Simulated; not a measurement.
**Fe4N: a relaxation**

The task: find the equilibrium cell of Fe4N.

Program: an electronic-structure code. Level of theory: DFT PBE, scalar-relativistic, plane waves, PAW. These are calculated values, not measurements.

1 further run of the same task is left out (set aside as unsound or not needed).

**Experimental background.**

The in-plane easy axis is [100] in films on two substrates. On SrTiO₃(001), room-temperature magnetometry of an MBE-grown film gives a remanence equal to saturation along [100] and lower along [110], which the source ascribes to cubic magnetocrystalline anisotropy [2]. On LaAlO₃(001), the magneto-optical Kerr effect gives the same easy axis for a film of about 50 nm grown by high-power impulse magnetron sputtering (HiPIMS), the only one of three differently grown films with a clear biaxial anisotropy, as expected of a cubic crystal; in the MBE-grown film it is very weak [1].

For the same HiPIMS film, polarised neutron reflectivity gives an average moment of 2.40 ± 0.05 μB per Fe, excluding the surface and a magnetically dead interface layer [1]. The companion films grown by dc sputtering and MBE gave about 1.8 and 2.1 μB, respectively [1], so the moment differs between these three films. X-ray magnetic circular dichroism (XMCD) sum rules at 300 K give 2.36 μB for the HiPIMS film, of which 2.23 ± 0.1 μB is spin [1]. These are averages over the corner and face-centre Fe sites, to be compared with a calculated mean weighted 1:3. Earlier XMCD work is quoted at 2.1 and 2.47 μB [1].

The Fe L₃ absorption edge lies at about 707 eV [1]. The least certain value is the orbital moment, 0.13 ± 0.05 μB per Fe from the same sum-rule analysis [1].

Sources

[1] "Influence of interface and microstructure on magnetization of epitaxial Fe4N thin film" (2019, arXiv:1906.01238)
[2] "Giant tunability of magnetoelasticity in Fe$_4$N system: Platform for unveiling correlation between magnetostriction and magnetic damping" (2024, arXiv:2403.16679)

This is context; the session makes no direct comparison.

### 1 The system as given

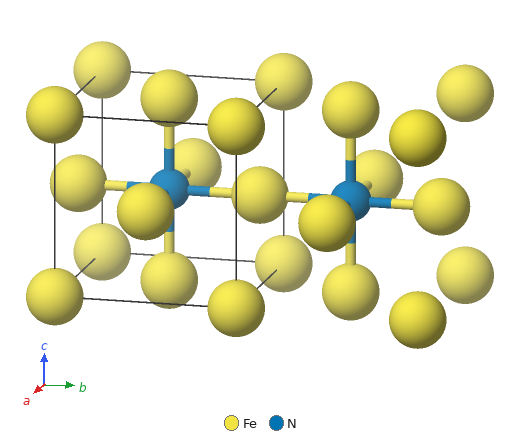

The starting structure, seen slightly off an axis (iron yellow, nitrogen blue). 1×2×1 cells are drawn. Atoms on the faces are drawn again on the opposite ones.

As a file:

```cif
data_structure
_symmetry_space_group_name_H-M 'Pm-3m'
_symmetry_Int_Tables_number 221
_cell_length_a 3.6737
_cell_length_b 3.6737
_cell_length_c 3.6737
_cell_angle_alpha 90.000
_cell_angle_beta 90.000
_cell_angle_gamma 90.000
_cell_volume 49.58
loop_
_atom_site_label
_atom_site_type_symbol
_atom_site_symmetry_multiplicity
_atom_site_Wyckoff_symbol
_atom_site_fract_x
_atom_site_fract_y
_atom_site_fract_z
_atom_site_occupancy
Fe1 Fe 3 c 0.00000 0.50000 0.50000 1
Fe2 Fe 1 a 0.00000 0.00000 0.00000 1
N1 N 1 b 0.50000 0.50000 0.50000 1
```

Source of the structure: the Materials Project (structure only).

### 2 A first look at the start

input.yaml

```yaml
crystal:
  lattice:
    - [3.673673, 0.0, 0.0]
    - [0.0, 3.673673, 0.0]
    - [0.0, 0.0, 3.673673]
  atoms:
    - { symbol: Fe, position: [0.0, 0.5, 0.5], spin: 4.0 }
    - { symbol: Fe, position: [0.5, 0.5, 0.0], spin: 4.0 }
    - { symbol: Fe, position: [0.5, 0.0, 0.5], spin: 4.0 }
    - { symbol: Fe, position: [0.0, 0.0, 0.0], spin: 4.0 }
    - { symbol: "N", position: [0.5, 0.5, 0.5] }
basis:
  ecutwfc: 420
kpoints:
  mp_grid: { grid: [6, 6, 6] }
hamiltonian:
  xc: pbe
scf:
  occupations: { method: gaussian, width: 0.1 }
  lower_state_search: "off"
output:
  forces: true
  stress: true
  eigenvalues: true
  populations: true
magnetization:
  spin_polarized: true
```

Started as:

```bash
dft run input.yaml --threads 2 --pin off --max-ram 5120MiB --backend cpu --events-out ev --progress --plain --runs-dir out
```

Log, cut to the lines that bear on the results:

```text
[...]
SCF converged after 18 iterations
Magnetization: 7.4739 μB (38.2370 up, 30.7630 down)
Absolute magnetization: 7.8310 μB (∫|ρ↑−ρ↓|, with the PAW one-centre terms)
Spin contamination: 0.0886 ħ² per cell (⟨S²⟩ above its minimum at these occupations)
Per-site moments (μB) at R_I (Å): [(1.4176191360305377, 0.75769505625), (1.4176191360305386, 0.75769505625), (1.417619136030538, 0.75769505625), (2.989175434083108, 1.0715426246917952), (-0.013878327996708514, 0.75769505625)]
Free energy (F): -18305.912425 eV
[...]
E sigma→0 (E₀):  -18305.900192 eV
Entropy (-TS):   -0.024466 eV (-4.893 meV/atom)
Fermi energy:    18.955238 eV
[...]
--- Forces (eV/Å), atoms counted from 1 ---
  atom   1  Fe     0.00000000    -0.00000000     0.00000000
  atom   2  Fe     0.00000000    -0.00000000     0.00000000
  atom   3  Fe     0.00000000    -0.00000000     0.00000000
  atom   4  Fe    -0.00000000     0.00000000    -0.00000000
  atom   5  N      0.00000000     0.00000000     0.00000000
[...]
--- Stress (GPa, compression-positive) ---
       12.973071       0.000000       0.000000
        0.000000      12.973071       0.000000
        0.000000       0.000000      12.973071
  P = ⅓ Tr σ = 12.9731 GPa (129.731 kbar)
--- Band table (eV; the first three rows and the last of 40) ---
[...]
--- Löwdin populations: 5 sites ---
  site symbol       q [e]    m [muB]
     0     Fe     15.6917     1.5409
     1     Fe     15.6917     1.5409
     2     Fe     15.6917     1.5409
     3     Fe     15.5923     3.0404
     4      N      5.5480    -0.0180
  spilling = 0.011371 (of n_electrons = 69.000000)
```

Wall time 5.1 s (2 threads of Arm Neoverse V2, shared host); peak memory 0.36 GiB.

Per atom:

```
atom  moment in the atom's sphere (μB)  Löwdin electrons
 Fe1                              1.42             15.69
 Fe2                              1.42             15.69
 Fe3                              1.42             15.69
 Fe4                              2.99             15.59
  N5                             -0.01              5.55
```

The Löwdin counts miss 0.79 of the 69 electrons, which the atomic orbitals do not span, so they are no charges.

From the probe: pressure 13.0 GPa, largest force 0.00 eV/Å, gap on this mesh none (metal). Stress or forces are large, so a loose relaxation on a coarse mesh comes first.

### 3 Rough relaxation on the coarse mesh

input.yaml

```yaml
crystal:
  lattice:
    - [3.673673, 0.0, 0.0]
    - [0.0, 3.673673, 0.0]
    - [0.0, 0.0, 3.673673]
  atoms:
    - { symbol: Fe, position: [0.0, 0.5, 0.5], spin: 1.56 }
    - { symbol: Fe, position: [0.5, 0.5, 0.0], spin: 1.56 }
    - { symbol: Fe, position: [0.5, 0.0, 0.5], spin: 1.56 }
    - { symbol: Fe, position: [0.0, 0.0, 0.0], spin: 3.29 }
    - { symbol: "N", position: [0.5, 0.5, 0.5] }
basis:
  ecutwfc: 420
kpoints:
  mp_grid: { grid: [6, 6, 6] }
hamiltonian:
  xc: pbe
scf:
  occupations: { method: gaussian, width: 0.1 }
output:
  forces: true
  stress: true
  eigenvalues: true
  populations: true
magnetization:
  spin_polarized: true
relax:
  adjacent_minimum: "off"
  f_tol: 0.05
  max_steps: 80
  cell: { stress_tol: 0.5 }
```

Started as:

```bash
dft run input.yaml --threads 2 --pin off --max-ram 5120MiB --backend cpu --events-out ev --progress --plain --runs-dir out
```

Log:

```text
Warning: RAYON_NUM_THREADS=2 ignored (pool sized by the plan → 2); use --threads N
Engine: dft, aarch64-unknown-linux-gnu
Pseudopotentials: kind: paw
Pseudopotential: Fe, paw, valence charge 16, recommended cutoff 420 eV (normal), Fe.paw
Pseudopotential: N, paw, valence charge 5, recommended cutoff 420 eV (normal), N.paw
Functional definition: PBE
  parameter kappa = 0.804
  parameter beta = 0.06672455060314922
  exchange = pbe_x(kappa = kappa, mu = beta*pi^2/3)
  correlation = pbe_c(beta = beta)
Crystal: 5 atoms, lattice volume = 49.579 Å³
Basis set: ecut = 420 eV, 949 PW (Γ), exchange–correlation on 50×50×50 points (8 copies of the dense FFT grid, shifted against one another)
Bands: 47, of which v1, the nominal top of the filled ones, is band 35 counted from 1 (34 counted from 0)
Symmetry: 48 space group operations
Space group: Pm-3m (ITA 221), of the structure as read, at distance tolerance 3.7e-5 Å
Magnetic group: BNS 221.92 (UNI 1594), of the structure as read, at distance tolerance 3.7e-5 Å
k-points: 20 of 216
Non-local potential: Fe, projectors of the file, l = 0: 3, l = 1: 2, l = 2: 3, l = 3: 1
Non-local potential: N, projectors of the file, l = 0: 2, l = 1: 2, l = 2: 1
PAW form: soft (Blöchl's): semilocal exchange-correlation on the pseudo side does not see the compensation charge
PAW one-centre angular grid: Fe, 590 points (default); XC on 64 Gauss nodes
PAW one-centre angular grid: N, 110 points (default); XC on 64 Gauss nodes
Initial density: superposition of atomic densities (chi_scale 0.1, normalization cell, long waves kept (reshape's long-wave potential 0.01 eV rms))
Starting moments: Σ|m| = 7.97 μB on 4 of 5 sites
Initial wavefunctions: pseudopotential atomic-orbital guess
Functional: x = pbe(κ = 0.804, μ = 0.2195149727645171), c = pbe(β = 0.06672455060314922)
SCF iter   1: F=—  HF=-18302.643341 eV  |F-HF|=—  |Δ(HF+E_count)|=         —  Δρ=5.90e-2 (↑4.46e-2 ↓5.90e-2)  dr2=3.16e0  dr2_m=2.42e-1  M=7.355 μB ∫|m|=7.508 μB  β_m=0.30  ethr=3.10e-3  ⟨swp⟩=5.7  Hψ=5902  notcnv=0  defer=24
Mixer restart at iter 1: flushing history
preconditioner: auto → Kerker (q_TF=auto, 2.883 Å⁻¹)  [metal: Δε(μ)=0.020 eV  Ē_g=8.389 eV  σ=0.100 eV  W_gap=0.11  n_scr=18 (ndim 8)  ℏωp=32.1 eV  f_vac=0.000  D(μ)=5.97/eV (n_scr^D=80)]
spin=Collinear: Kerker preconditioning applied to the charge; magnetization (m = ρ↑ − ρ↓) channel mixes plain (no charge-response kernel on spin).
SCF iter   2: F=—  HF=-18302.555412 eV  |F-HF|=—  |Δ(HF+E_count)|=   8.79e-2  Δρ=2.85e-2 (↑2.85e-2 ↓2.70e-2)  dr2=3.46e-1  dr2_m=2.05e-1  M=7.474 μB ∫|m|=7.666 μB  β_m=0.39  ethr=3.10e-3  ⟨swp⟩=2.4  Hψ=2659  notcnv=0  defer=143
SCF iter   3: F=—  HF=-18304.411586 eV  |F-HF|=—  |Δ(HF+E_count)|=    1.86e0  Δρ=2.13e-2 (↑2.13e-2 ↓1.01e-2)  dr2=1.32e-1  dr2_m=7.85e-2  M=7.476 μB ∫|m|=7.731 μB  β_m=0.63  ethr=5.02e-4  ⟨swp⟩=2.0  Hψ=2369  notcnv=0  defer=142
SCF iter   4: F=—  HF=-18306.013574 eV  |F-HF|=—  |Δ(HF+E_count)|=         —  Δρ=6.69e-2 (↑6.69e-2 ↓5.91e-2)  dr2=6.55e-2  dr2_m=1.78e0  M=9.168 μB ∫|m|=9.408 μB  β_m=1.00  ethr=1.91e-4  ⟨swp⟩=2.5  Hψ=3402  notcnv=0  defer=142
Mixer restart at iter 4: flushing history
SCF iter   5: F=—  HF=-18305.915709 eV  |F-HF|=—  |Δ(HF+E_count)|=   9.79e-2  Δρ=2.68e-2 (↑2.25e-2 ↓2.68e-2)  dr2=1.35e-1  dr2_m=2.39e-1  M=8.393 μB ∫|m|=8.736 μB  β_m=0.63  ethr=7.25e-5  ⟨swp⟩=2.5  Hψ=4030  notcnv=0  defer=142
SCF iter   6: F=—  HF=-18305.914727 eV  |F-HF|=—  |Δ(HF+E_count)|=   9.82e-4  Δρ=2.18e-2 (↑1.93e-2 ↓2.18e-2)  dr2=4.42e-2  dr2_m=1.81e-1  M=8.098 μB ∫|m|=8.452 μB  β_m=0.82  ethr=7.25e-5  ⟨swp⟩=2.5  Hψ=3716  notcnv=0  defer=142
SCF iter   7: F=—  HF=-18305.927662 eV  |F-HF|=—  |Δ(HF+E_count)|=   1.29e-2  Δρ=1.87e-2 (↑1.87e-2 ↓1.71e-2)  dr2=2.34e-2  dr2_m=1.34e-1  M=7.726 μB ∫|m|=8.101 μB  β_m=0.26  ethr=6.41e-5  ⟨swp⟩=2.5  Hψ=3894  notcnv=0  defer=142
SCF iter   8: F=—  HF=-18305.913922 eV  |F-HF|=—  |Δ(HF+E_count)|=   1.37e-2  Δρ=8.88e-3 (↑7.74e-3 ↓8.88e-3)  dr2=4.66e-3  dr2_m=3.03e-2  M=7.581 μB ∫|m|=7.950 μB  β_m=0.64  ethr=3.40e-5  ⟨swp⟩=2.1  Hψ=3538  notcnv=0  defer=142
SCF iter   9: F=—  HF=-18305.912150 eV  |F-HF|=—  |Δ(HF+E_count)|=   1.77e-3  Δρ=6.99e-3 (↑4.41e-3 ↓6.99e-3)  dr2=3.91e-3  dr2_m=1.43e-2  M=7.419 μB ∫|m|=7.774 μB  β_m=0.62  ethr=6.75e-6  ⟨swp⟩=2.1  Hψ=2990  notcnv=0  defer=142
SCF iter  10: F=—  HF=-18305.912198 eV  |F-HF|=—  |Δ(HF+E_count)|=   4.80e-5  Δρ=1.46e-3 (↑7.13e-4 ↓1.46e-3)  dr2=4.78e-4  dr2_m=4.43e-4  M=7.469 μB ∫|m|=7.827 μB  β_m=0.76  ethr=5.67e-6  ⟨swp⟩=1.5  Hψ=2430  notcnv=0  defer=142
SCF iter  11: F=—  HF=-18305.912349 eV  |F-HF|=—  |Δ(HF+E_count)|=   1.51e-4  Δρ=8.10e-4 (↑8.10e-4 ↓5.70e-4)  dr2=1.09e-4  dr2_m=1.87e-4  M=7.478 μB ∫|m|=7.836 μB  β_m=0.88  ethr=6.93e-7  ⟨swp⟩=1.7  Hψ=2346  notcnv=0  defer=142
SCF iter  12: F=—  HF=-18305.912352 eV  |F-HF|=—  |Δ(HF+E_count)|=   3.18e-6  Δρ=4.65e-4 (↑4.20e-4 ↓4.65e-4)  dr2=3.09e-5  dr2_m=7.86e-5  M=7.471 μB ∫|m|=7.828 μB  β_m=0.71  ethr=1.58e-7  ⟨swp⟩=1.9  Hψ=2306  notcnv=0  defer=142
SCF iter  13: F=—  HF=-18305.912429 eV  |F-HF|=—  |Δ(HF+E_count)|=   7.69e-5  Δρ=2.48e-4 (↑2.48e-4 ↓2.38e-4)  dr2=4.63e-6  dr2_m=2.48e-5  M=7.472 μB ∫|m|=7.829 μB  β_m=0.86  ethr=4.48e-8  ⟨swp⟩=2.0  Hψ=2462  notcnv=0  defer=142
SCF iter  14: F=—  HF=-18305.912426 eV  |F-HF|=—  |Δ(HF+E_count)|=   3.08e-6  Δρ=6.95e-5 (↑6.78e-5 ↓6.95e-5)  dr2=6.14e-7  dr2_m=1.90e-6  M=7.474 μB ∫|m|=7.830 μB  β_m=0.93  ethr=6.71e-9  ⟨swp⟩=2.0  Hψ=2912  notcnv=0  defer=142
SCF iter  15: F=—  HF=-18305.912425 eV  |F-HF|=—  |Δ(HF+E_count)|=   2.21e-7  Δρ=1.57e-5 (↑1.54e-5 ↓1.57e-5)  dr2=2.17e-8  dr2_m=1.01e-7  M=7.474 μB ∫|m|=7.831 μB  β_m=0.96  ethr=8.91e-10  ⟨swp⟩=2.0  Hψ=2918  notcnv=0  defer=142
SCF iter  16: F=-18305.912425 eV  HF=-18305.912425 eV  |F-HF|=3.76e-9  |Δ(HF+E_count)|=   1.91e-8  Δρ=3.02e-6 (↑5.69e-7 ↓3.02e-6)  dr2=4.27e-9  dr2_m=1.26e-9  M=7.474 μB ∫|m|=7.831 μB  ethr=3.15e-11  ⟨swp⟩=7.1  Hψ=7779  notcnv=0
SCF 1 converged in 16 iterations: F = -18305.912425 eV  dr2 = 4.27e-9
relax step   1: F+E_penalty+E_count = -18305.91242545 eV  Δ(F+E_penalty+E_count) = +0.000e0 eV  max|allowed force component| = 7.457e-29 eV/Å  Δτ_max = 0.0000 Å  P = +12.974 GPa  Ω = 49.579 Å³  (16 SCF iters, dr2 threshold 1.00e-7 eV, accepted)
[... from here on, the SCF cycles and remarks between the steps are left out ...]
relax step   2: F+E_penalty+E_count = -18305.99505250 eV  Δ(F+E_penalty+E_count) = -8.263e-2 eV  max|allowed force component| = 2.130e-29 eV/Å  Δτ_max = 0.0000 Å  P = +11.395 GPa  Ω = 50.857 Å³  energy of the carried Pulay correction = -2.761e-3 eV  (21 SCF iters, dr2 threshold 5.00e-7 eV, accepted)
relax step   3: F+E_penalty+E_count = -18305.88808094 eV  Δ(F+E_penalty+E_count) = +1.070e-1 eV  max|allowed force component| = 2.424e-29 eV/Å  Δτ_max = 0.0000 Å  P = -14.347 GPa  Ω = 58.594 Å³  energy of the carried Pulay correction = -1.810e-2 eV  (12 SCF iters, dr2 threshold 5.00e-7 eV, rejected (line search))
relax step   4: F+E_penalty+E_count = -18306.10841402 eV  Δ(F+E_penalty+E_count) = -1.134e-1 eV  max|allowed force component| = 8.730e-30 eV/Å  Δτ_max = 0.0000 Å  P = +0.286 GPa  Ω = 54.014 Å³  energy of the carried Pulay correction = -9.296e-3 eV  (13 SCF iters, accepted)
relax step   5: F+E_penalty+E_count = -18306.12244539 eV  Δ(F+E_penalty+E_count) = -1.403e-2 eV  max|allowed force component| = 1.378e-29 eV/Å  Δτ_max = 0.0000 Å  P = +0.700 GPa  Ω = 54.014 Å³  stress off target by 7.00e-1 GPa  SCF on the basis re-selected at this cell (its energy is not comparable with the rows above)  (12 SCF iters)
relax step   6: F+E_penalty+E_count = -18306.12249990 eV  Δ(F+E_penalty+E_count) = -5.451e-5 eV  max|allowed force component| = 6.500e-29 eV/Å  Δτ_max = 0.0000 Å  P = -0.037 GPa  Ω = 54.225 Å³  energy of the carried Pulay correction = -3.825e-4 eV  (10 SCF iters, dr2 threshold 5.00e-7 eV, accepted)
relax step   7: F+E_penalty+E_count = -18306.12274911 eV  Δ(F+E_penalty+E_count) = -2.492e-4 eV  max|allowed force component| = 2.127e-28 eV/Å  Δτ_max = 0.0000 Å  P = -0.033 GPa  Ω = 54.225 Å³  stress off target by 3.35e-2 GPa  SCF on the basis re-selected at this cell (its energy is not comparable with the rows above)  (5 SCF iters)
basis re-selected at this cell: Δ(F+E_penalty+E_count) = -2.492e-4 eV, ΔP = +0.003 GPa vs the last step (what re-selecting the basis moved, of the pressure what is left beyond the Pulay correction that the steps carried, after the strain that the cell walked since its last selection, with what the two solves' SCF thresholds leave and, on support functions, any second-order correction that the steps lacked; it is no measure of the basis error at this ecutwfc). This SCF's stress stands 3.35e-2 GPa from its target on what of the cell is left free (relax.cell.stress_tol is 5.00e-1 GPa) and its largest allowed force component is 2.13e-28 eV/Å (relax.f_tol is 5.00e-2 eV/Å): within both
SCF converged after 5 iterations
Magnetization: 9.8519 μB (39.4259 up, 29.5741 down)
Absolute magnetization: 10.2261 μB (∫|ρ↑−ρ↓|, with the PAW one-centre terms)
Spin contamination: 0.1317 ħ² per cell (⟨S²⟩ above its minimum at these occupations)
Per-site moments (μB) at R_I (Å): [(2.1367919983362285, 0.78065845746964), (2.136791998336227, 0.78065845746964), (2.1367919983362293, 0.78065845746964), (2.9851174971507373, 1.1040177781348248), (0.03754856569014083, 0.78065845746964)]
Free energy (F): -18306.122749 eV
Harris-Foulkes:  -18306.122749 eV  (|F-HF|=6.62e-10)
Internal energy: -18306.096648 eV  (E = F + TS)
E sigma→0 (E₀):  -18306.109699 eV
Entropy (-TS):   -0.026101 eV (-5.220 meV/atom)
Fermi energy:    17.141815 eV
--- Per-component energies (eV) ---
  E_band       = -927.814861
  E_kinetic    = 1527.197234
  E_local      = -8994.165477  (includes V_loc(G=0)·N_el)
  E_nonlocal   = 927.727688
  E_hartree    = 3754.316696
  E_xc         = -529.004553
  E_vxc        = -680.217046  (∫ρ·V_xc dr)
  E_paw        = -5594.977397  (= ΣΔE_a)
  E_vpaw       = -1216.993547  (= ΣTr[D̂ρ^β])
  E_aug_tail   = 0.003521  (compensation charges beyond the density's cutoff)
  E_ewald      = -9397.194360
  E_smearing   = -0.026101  (= −TS)
  E_closure    = 0.000000  (closes the sum)
  Σ components = -18306.122749   (vs F -18306.122749, Δ=0.00e0)
--- Forces (eV/Å), atoms counted from 1 ---
  atom   1  Fe     0.00000000    -0.00000000    -0.00000000
  atom   2  Fe    -0.00000000    -0.00000000     0.00000000
  atom   3  Fe    -0.00000000     0.00000000    -0.00000000
  atom   4  Fe    -0.00000000     0.00000000    -0.00000000
  atom   5  N      0.00000000    -0.00000000     0.00000000
  max |Σ_I F_I| component: 2.83e-28 eV/Å
--- Stress (GPa, compression-positive) ---
       -0.033459      -0.000000      -0.000000
       -0.000000      -0.033459      -0.000000
       -0.000000      -0.000000      -0.033459
  P = ⅓ Tr σ = -0.0335 GPa (-0.335 kbar)
--- Band table (eV; the first three rows and the last of 40) ---
  k-point 0 ↑: bands = ["-71.5568", "-71.3076", "-71.2725", "-71.2725", "-37.6207", "-37.6207", "-37.6207", "-37.5443", "-37.5443", "-37.5443", "-37.2409", "-37.2409", "-37.2409", "-37.2298", "-37.2298", "-37.2298", "-0.5091", "10.1255", "12.0485", "12.0485", "12.0485", "12.4166", "12.4166", "12.6068", "12.6068", "12.6068", "14.3410", "14.3410", "14.3410", "15.2503", "15.2503", "15.8630", "15.8630", "16.1777", "16.1777", "16.1777", "16.2604", "16.3651", "16.3651", "16.3651", "19.2781", "21.7365", "21.7365", "21.7365", "24.4827", "24.4827", "29.4069"]
[... 3 lines left out ...]
--- Relaxed structure (5 steps of the walk, 4 accepted, 2 SCFs on fresh bases) ---
  F+E_penalty+E_count = -18306.12274911 eV   max|allowed force component| = 2.127e-28 eV/Å   (the final SCF, on the basis selected at the relaxed cell)
  cell:  # Å, volume = 54.2252 Å³
    - [3.7850107028831035, 2.6080301330243817e-35, 2.2469182684517753e-34]
    - [-2.307103579213876e-34, 3.7850107028831035, -6.419766481290786e-35]
    - [-9.62964972193618e-35, -6.419766481290786e-35, 3.7850107028831035]
  atoms:
    - { symbol: Fe, position: [-1.092191398355247e-37, 0.49999999999999994, 0.49999999999999994] }
    - { symbol: Fe, position: [0.49999999999999994, 0.49999999999999994, -4.914861292420498e-37] }
    - { symbol: Fe, position: [0.49999999999999994, 1.0921913982985002e-36, 0.49999999999999994] }
    - { symbol: Fe, position: [-4.4779847330889296e-36, 3.532573519117148e-48, 6.0070526907274434e-37] }
    - { symbol: N, position: [0.49999999999999994, 0.49999999999999994, 0.49999999999999994] }
--- Löwdin populations: 5 sites ---
  site symbol       q [e]    m [muB]
     0     Fe     15.6031     2.3223
     1     Fe     15.6031     2.3223
     2     Fe     15.6031     2.3223
     3     Fe     15.6209     3.0076
     4      N      5.7227     0.0888
  spilling = 0.012274 (of n_electrons = 69.000000)
```

It took 30 s on 2 threads of Arm Neoverse V2, shared host; peak memory 0.4 GiB.

Relaxation path:

```
step  energy from step 1 (eV/cell)  largest force component (eV/Å)  pressure (GPa)  volume (Å³)
   1                        0.0000                          0.0000           12.97        49.58
   2                       -0.0826                          0.0000           11.40        50.86
   3                        0.0243                          0.0000          -14.35        58.59
   4                       -0.1960                          0.0000            0.29        54.01
   5                       -0.2100                          0.0000            0.70        54.01
   6                       -0.2101                          0.0000           -0.04        54.23
   7                       -0.2103                          0.0000           -0.03        54.23
```

Step 1 is the start. Steps 5, 7 each repeat the geometry before them on a plane-wave basis chosen anew, so the energy can jump there without any move. Step 3 was tried and not accepted.

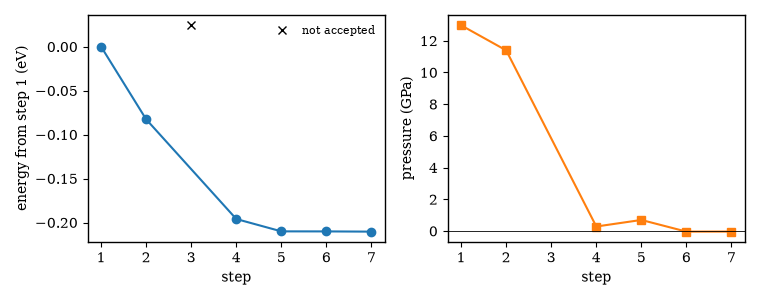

Energy and pressure along the relaxation.

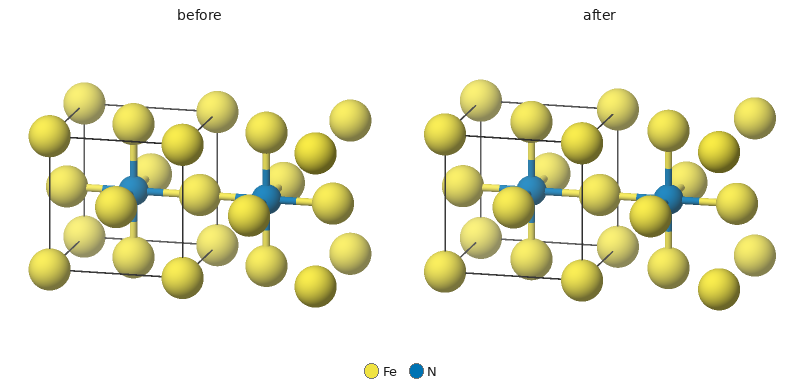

Before and after, at one scale.

|  | before | after | change |
| --- | --- | --- | --- |
| a (Å) | 3.674 | 3.785 | +3.0 % |
| b (Å) | 3.674 | 3.785 | +3.0 % |
| c (Å) | 3.674 | 3.785 | +3.0 % |
| volume (Å³/atom) | 9.92 | 10.85 | +9.4 % |
| shortest distance (Å) | 1.837 | 1.893 | +3.0 % |
| space group (0.01 Å) | Pm-3m | Pm-3m | same |

The run keeps the 48 symmetry operations of the start, so it could not have lowered the symmetry.

By site:

```
atom  moment in the atom's sphere (μB)  Löwdin electrons
 Fe1                              2.14             15.60
 Fe2                              2.14             15.60
 Fe3                              2.14             15.60
 Fe4                              2.99             15.62
  N5                              0.04              5.72
```

The Löwdin counts miss 0.85 of the 69 electrons, which the atomic orbitals do not span, so they are no charges.

(Continued in part 2 of 2.)
